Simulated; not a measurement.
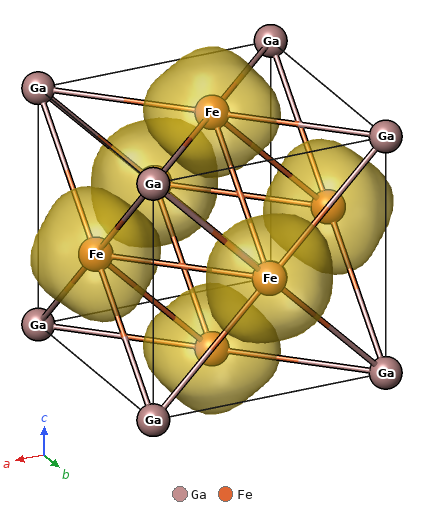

*GaFe$_{3}$. Isosurfaces of the spin density at +0.1 (yellow) and −0.1 e/Å³ (cyan), seen at an oblique angle. Sticks mark near contacts.*

Space group Pm-3m; changed on purpose from its base cell (volume × 1.06); computed pressure about −10 GPa in this cell; spin-polarised.

Theory: DFT PBEsol, scalar-relativistic, plane waves, PAW.

Core electrons are frozen (PAW), and the valence fields are smoothed inside the atomic spheres.

### Describe the spin distribution.

The spin density sits on Fe: +2.4 μB (×3) in one cell of 4 atoms, with smaller moments on other sites: Ga (up to −0.10 μB): parallel moments (a ferromagnetic arrangement) in this solution. The cell of the calculation (4 atoms) carries 7.0 μB of net spin moment. Only one sign reaches the isovalue.

Cost: the PBEsol single point behind this (4 atoms in its input) took 39 s (wall time) on one thread of Arm Neoverse V1, with a peak memory of 0.55 GiB. The host was shared, so the time is rough. The program was a development build.
